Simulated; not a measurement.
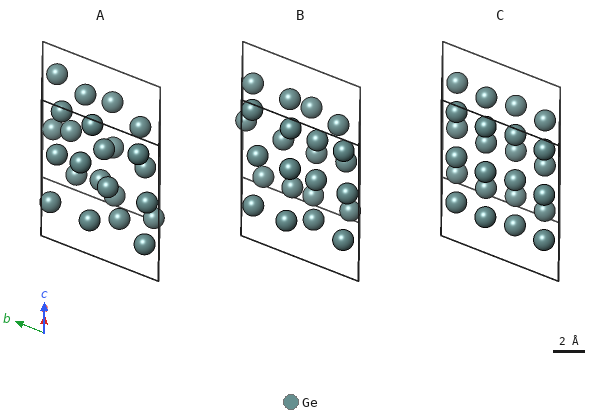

First-principles dynamics of a 24-atom cell of Ge (set up in Imma), 180 fs long. 3 frames in shuffled order; frame C is the first. Style: spheres-only. Shown: the simulation cell, from a free direction. Atoms are followed out of the cell.

Level of theory: DFT PBE, scalar-relativistic, plane waves, PAW. Run with plane-wave cutoff 420 eV; k-point mesh 2 × 2 × 2; Fermi-Dirac smearing 0.328 eV; volume 1.1 times that of the reference cell; Langevin thermostat (NVT); set temperature 3800 K; time step 3 fs; friction 0.02 per fs.

Put the frames in order of time.

Answer. C, B, A, at 0 fs, 45 fs, 180 fs; the root-mean-square distance from the start grows as 0.00, 0.40, 0.79 Å. Root-mean-square distances from the starting positions over the second half, with the common drift of all atoms taken out: Ge 0.70 Å. That is already a fair part of the typical shortest distance between atoms in the first frame, about 2.8 Å and still growing, as in a liquid, though 180 fs is too short to measure diffusion.

Cost: 20 min on 4 threads of Arm Neoverse V1, with other jobs on the host, peak memory 2.4 GiB.
